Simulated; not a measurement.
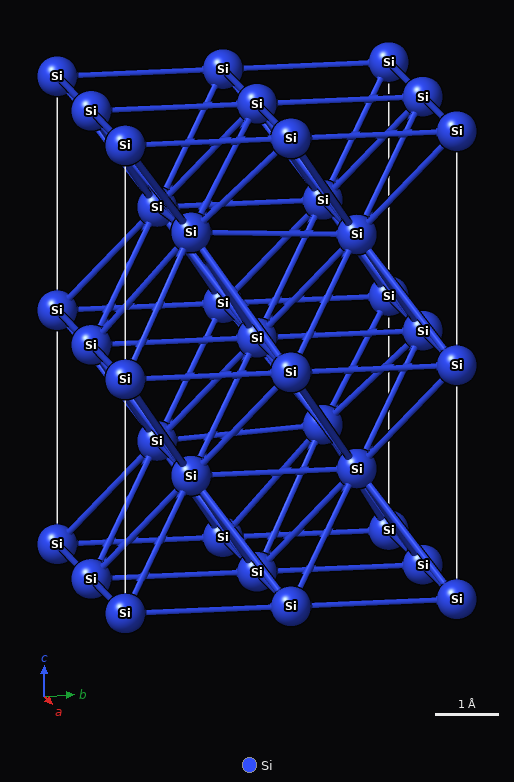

The input geometry (ball-and-stick view of the cell 2 times as large as that of the calculation, set on its symmetry axes, seen slightly off an axis). Near neighbours in the crystal (not all of them lie inside the picture): Si has 12 Si at 2.58 to 2.80 Å.

# Si: single-point calculation

- system: Si (I4mm, 8 atoms in the cell)
- method: DFT, PBE, dispersion d3bj, plane waves, PAW

The structure derives from a Materials Project entry. The run did not end well.

## The input
```yaml
crystal:
  lattice:
    - [0.0, 3.8010408856, -3.8010408856]
    - [-3.8010408856, 0.0, -3.8010408856]
    - [-3.8010408856, 3.8010408856, 0.0]
  atoms:
    - { symbol: Si, position: [0.4802685627, 0.5197314373, 0.0197314373] }
    - { symbol: Si, position: [0.0, 0.5, 0.0] }
    - { symbol: Si, position: [0.5, 0.0, 0.0] }
    - { symbol: Si, position: [0.0, 0.0, 0.0] }
    - { symbol: Si, position: [0.5, 0.5, 0.5] }
    - { symbol: Si, position: [0.0, 0.5, 0.5] }
    - { symbol: Si, position: [0.5, 0.0, 0.5] }
    - { symbol: Si, position: [0.0, 0.0, 0.5] }
  symmetry: { detect: false }
basis:
  ecutwfc: 420
kpoints:
  mp_grid: { grid: [14, 14, 14] }
hamiltonian:
  xc: pbe
  dispersion: d3bj
scf:
  occupations: { method: gaussian, width: 0.15 }
output:
  forces: true
  eigenvalues: true
  stress: true
```

Launch command:
```bash
dft run input.yaml --threads 2 --pin off --max-ram 5120MiB --backend cpu --events-out ev --progress --plain --runs-dir out
```

## What the program printed
```
Engine: dft, x86_64-unknown-linux-gnu
Pseudopotentials: kind: paw
Pseudopotential: Si, paw, valence charge 4, recommended cutoff 420 eV (normal), Si.paw
Functional definition: PBE
  parameter kappa = 0.804
  parameter beta = 0.06672455060314922
  exchange = pbe_x(kappa = kappa, mu = beta*pi^2/3)
  correlation = pbe_c(beta = beta)
Crystal: 8 atoms, lattice volume = 109.834 Å³
Basis set: ecut = 420 eV, 2109 PW (Γ), exchange–correlation on 72×72×72 points (8 copies of the dense FFT grid, shifted against one another)
Bands: 24, of which v1, the nominal top of the filled ones, is band 16 counted from 1 (15 counted from 0)
Symmetry: 1 space group operations
k-points: 1376 of 2744 (time reversal used)
Non-local potential: Si, projectors of the file, l = 0: 2, l = 1: 2, l = 2: 2
PAW form: soft (Blöchl's): semilocal exchange-correlation on the pseudo side does not see the compensation charge
PAW one-centre angular grid: Si, 110 points (default); XC on 64 Gauss nodes
Initial density: superposition of atomic densities (neutral atoms: chi_scale 0, normalization atom), corrected by the library's trained network
Initial wavefunctions: pseudopotential atomic-orbital guess
Functional: x = pbe(κ = 0.804, μ = 0.2195149727645171), c = pbe(β = 0.06672455060314922)
SCF iter   1: F=—  HF=-5085.748012 eV  |F-HF|=—  |Δ(HF+E_count)|=         —  Δρ=2.02e-3  dr2=3.14e-3  ethr=1.77e-3  ⟨swp⟩=6.6  Hψ=183007  notcnv=0
preconditioner: auto → Kerker (q_TF=auto, 2.221 Å⁻¹)  [metal: Δε(μ)=0.002 eV  Ē_g=8.270 eV  σ=0.150 eV  W_gap=0.01  n_scr=14 (ndim 8)  ℏωp=20.0 eV  f_vac=0.000  D(μ)=3.03/eV (n_scr^D=14)]
SCF iter   2: F=—  HF=-5085.748465 eV  |F-HF|=—  |Δ(HF+E_count)|=   4.53e-4  Δρ=1.26e-3  dr2=1.24e-3  ethr=9.80e-6  ⟨swp⟩=2.0  Hψ=50076  notcnv=0  defer=3
SCF iter   3: F=—  HF=-5085.748519 eV  |F-HF|=—  |Δ(HF+E_count)|=   5.41e-5  Δρ=7.93e-5  dr2=2.68e-6  ethr=3.88e-6  ⟨swp⟩=2.1  Hψ=52840  notcnv=0  defer=3
SCF iter   4: F=—  HF=-5085.748434 eV  |F-HF|=—  |Δ(HF+E_count)|=   8.54e-5  Δρ=2.12e-5  dr2=2.86e-7  ethr=8.37e-9  ⟨swp⟩=2.5  Hψ=51248  notcnv=0  defer=3
iter 5 did not close the SCF: its close was put off for the readings that it lacked (scf_convergence_deferred on its scf_iter line)
SCF iter   5: F=-5085.748434 eV  HF=-5085.748434 eV  |F-HF|=3.17e-10  |Δ(HF+E_count)|=   6.71e-8  Δρ=2.25e-6  dr2=4.10e-9  ethr=8.93e-10  ⟨swp⟩=2.2  Hψ=50573  notcnv=0  defer=3
```

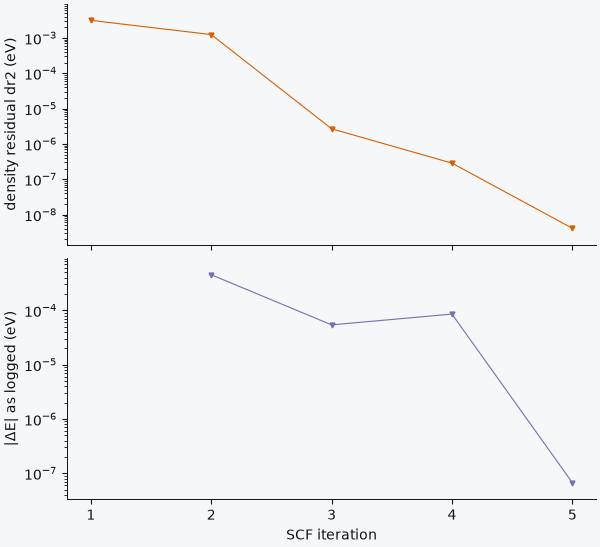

Convergence of the self-consistent field: density residual dr2 and size of the energy change against the SCF iteration. The run ended after 5 iterations.

## What the run reported

| quantity | value |
| --- | --- |
| outcome | stopped at the time limit |
| space group (tolerance 0.01 Å) | I4mm (107) |
| hardware | 2 threads of Intel Xeon @ 2.70GHz, 189 GiB of memory available, shared host |
| wall time | 1.9 min (CPU time 3.8 min) |
| peak memory | 2.8 GiB |

## What went wrong

Settings chosen away from the usual ones: crystal.symmetry set to {"detect": false}. The run was cut off by its time limit, so the output is incomplete.
